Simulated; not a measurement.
**TaN: 7 runs along one coordinate**

System: TaN (P3m1, 2 atoms in the cell).
Method: DFT r2SCAN, scalar-relativistic, plane waves, PAW, no spin polarisation.

The 7 runs differ only in the geometry, by a shift of atoms along one path in a fixed cell. The shift s is measured from run 4: N2 moves along the Cartesian direction (0.00, 0.00, 1.00). The structure derives from an entry of the Crystallography Open Database.

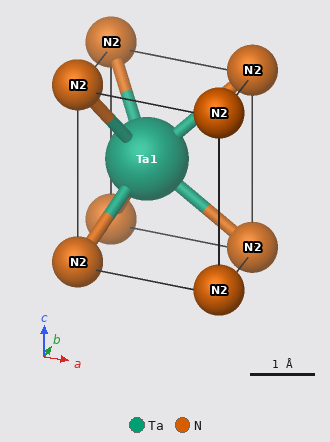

Figure 1. The structure of run 4 (ball-and-stick view of the cell of the calculation, seen slightly off an axis; atoms are numbered from 1 in the order of the input).

**Input of run 4**
```yaml
crystal:
  lattice:
    - [2.9379988584, 0.0, 0.0]
    - [-1.4689994292, 2.5443816477, 0.0]
    - [0.0, 0.0, 2.883]
  atoms:
    - { symbol: Ta, position: [0.3333333333, 0.6666666667, 0.5] }
    - { symbol: "N", position: [0.0, 0.0, 0.0260145682] }
basis:
  ecutwfc: 500
kpoints:
  mp_grid: { grid: [18, 18, 16] }
hamiltonian:
  xc: r2scan
scf:
  occupations: { method: gaussian, width: 0.15 }
output:
  forces: true
  stress: true
  eigenvalues: true
```

Command:
```bash
dft run input.yaml --threads 1 --pin off --max-ram 2560MiB --backend cpu --events-out ev --progress --plain --runs-dir out
```

Lattice vectors (Å) and fractional positions of run 4:
```
   2.937999    0.000000    0.000000
  -1.468999    2.544382    0.000000
   0.000000    0.000000    2.883000
Ta  0.333333  0.666667  0.500000
N   0.000000  0.000000  0.026015
```

Run 6 differs from it as follows:
```diff
-    - { symbol: "N", position: [0.0, 0.0, 0.0260145682] }
+    - { symbol: "N", position: [0.0, 0.0, 0.0650364204] }
```

**Results, with one run withheld**

```tsv
run	shift s of N2 (Å)	free energy per atom, from the lowest run given (meV)	pressure (GPa)	force along the path (eV/Å)
1	−0.3750	346.78	18.77	4.939
2	−0.2250	78.08	4.57	2.274
3	−0.0375	0.00	0.06	−0.541
4	0.0000	15.30	0.97	−1.094
5	0.0375	41.16	2.47	−1.669
6	0.1125	?	?	?
7	0.1500	187.33	10.53	−3.570
```

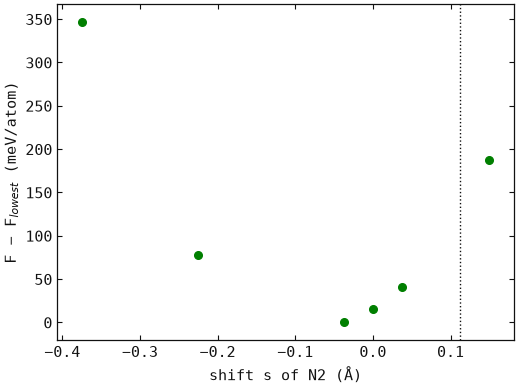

Figure 2. Free energy per atom of the runs given; the dotted line marks run 6.

Estimate the energy of run 6 from the others.

A cubic polynomial in the coordinate, fitted to the 6 runs given, misses them by at most 1.46 meV per atom. With x = s + 0.0750, it reads F = −7.4489 + 15.404 x + 3864.1 x² − 405.96 x³ (meV per atom). At run 6 it gives 128.61 meV per atom, and the run itself gives 126.63. The slope of the fit gives a force −dF/ds of −2.843 eV/Å along the path (summed over the atoms that move), and the printed forces give −2.909 eV/Å. The fit has its minimum at s = −0.0770 Å.

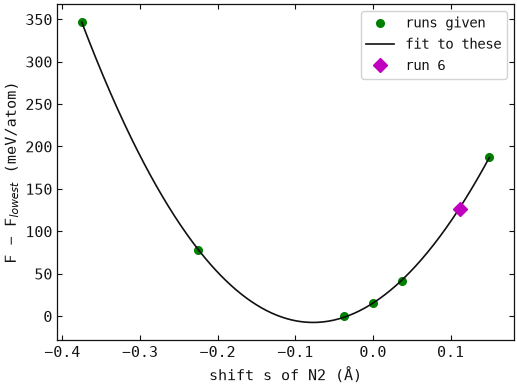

Figure 3. The fit and the withheld run.

**Output, shortened to warnings, some set-up lines, iterations and results (run 6)**
```
Basis set: ecut = 500 eV, 551 PW (Γ), exchange–correlation on 96×96×96 points (64 copies of the dense FFT grid, shifted against one another)
Symmetry: 6 space group operations
k-points: 522 of 5184 (time reversal used)
Initial density: superposition of atomic densities (neutral atoms: chi_scale 0, normalization atom), corrected by the library's trained network
[...]
SCF iter   1: F=—  HF=-10331.439637 eV  |F-HF|=—  |Δ(HF+E_count)|=         —  Δρ=1.13e-2  dr2=9.65e-3  dr2_τ=1.28e-1  ethr=1.77e-3  ⟨swp⟩=5.7  Hψ=36165  notcnv=0
SCF iter   2: F=—  HF=-10331.537347 eV  |F-HF|=—  |Δ(HF+E_count)|=   9.77e-2  Δρ=8.64e-3  dr2=8.70e-3  dr2_τ=6.74e-4  ethr=5.36e-5  ⟨swp⟩=2.0  Hψ=15875  notcnv=0
SCF iter   3: F=—  HF=-10331.541490 eV  |F-HF|=—  |Δ(HF+E_count)|=   4.14e-3  Δρ=4.80e-3  dr2=3.96e-3  dr2_τ=5.74e-4  ethr=4.83e-5  ⟨swp⟩=2.0  Hψ=9385  notcnv=0
SCF iter   4: F=—  HF=-10331.541140 eV  |F-HF|=—  |Δ(HF+E_count)|=   3.51e-4  Δρ=2.43e-3  dr2=1.30e-3  dr2_τ=8.73e-5  ethr=2.20e-5  ⟨swp⟩=2.0  Hψ=8344  notcnv=0
SCF iter   5: F=—  HF=-10331.540948 eV  |F-HF|=—  |Δ(HF+E_count)|=   1.92e-4  Δρ=5.41e-4  dr2=6.09e-5  dr2_τ=4.26e-6  ethr=7.20e-6  ⟨swp⟩=2.4  Hψ=8760  notcnv=0
SCF iter   6: F=—  HF=-10331.540942 eV  |F-HF|=—  |Δ(HF+E_count)|=   5.68e-6  Δρ=5.34e-5  dr2=6.80e-7  dr2_τ=7.84e-8  ethr=3.38e-7  ⟨swp⟩=2.0  Hψ=9297  notcnv=0
SCF iter   7: F=-10331.540942 eV  HF=-10331.540942 eV  |F-HF|=2.09e-9  |Δ(HF+E_count)|=   9.98e-8  Δρ=7.77e-6  dr2=9.20e-9  dr2_τ=1.55e-9  ethr=5.56e-10  ⟨swp⟩=3.4  Hψ=28891  …
SCF 1 converged in 7 iterations: F = -10331.540942 eV  dr2 = 9.20e-9
SCF converged after 7 iterations
Free energy (F): -10331.540942 eV
Harris-Foulkes:  -10331.540942 eV  (|F-HF|=2.09e-9)
Internal energy: -10331.540274 eV  (E = F + TS)
E sigma→0 (E₀):  -10331.540608 eV
Entropy (-TS):   -0.000668 eV (-0.334 meV/atom)
Fermi energy:    20.378050 eV
--- Per-component energies (eV) ---
  E_band       = -68.211264
  E_kinetic    = 502.640886
  E_local      = -614.369301  (includes V_loc(G=0)·N_el)
  E_nonlocal   = 59.917405
  E_hartree    = 208.783553
  E_xc         = -266.069810
  E_vxc        = -308.925570  (∫ρ·V_xc dr)
  E_paw        = -8552.440614  (= ΣΔE_a)
  E_vpaw       = -140.925596  (= ΣTr[D̂ρ^β])
  E_aug_tail   = 0.000114  (compensation charges beyond the density's cutoff)
  E_vtau       = 15.882562  (kinetic-family band-sum trace: ∫τ·v_τ [+ j·A + Jᵃ·Aᵃ] dr)
  E_ewald      = -1669.216662
  E_core_change = -0.785845  (= ΣΔE_core)
  E_smearing   = -0.000668  (= −TS)
  E_closure    = 0.000000  (closes the sum)
  Σ components = -10331.540942   (vs F -10331.540942, Δ=0.00e0)
--- Forces (eV/Å), atoms counted from 1 ---
  atom   1  Ta     0.00000000     0.00000000     2.90885191
  atom   2  N     -0.00000000     0.00000000    -2.90889687
  max |Σ_I F_I| component: 4.50e-5 eV/Å
--- Stress (GPa, compression-positive) ---
        6.420617       0.000000       0.000000
        0.000000       6.420617       0.000000
        0.000000       0.000000       8.926758
  P = ⅓ Tr σ = 7.2560 GPa (72.560 kbar)
```

Notes: Spin–orbit coupling is left out, which matters for Ta.

Cost: 7 timed runs behind this (r2SCAN single point; inputs of 2 atoms) took 14 to 27 s of wall time each (median 23 s), on one thread of virtual AMD Turin (Zen 5). The hosts were shared, and the program was a development build.
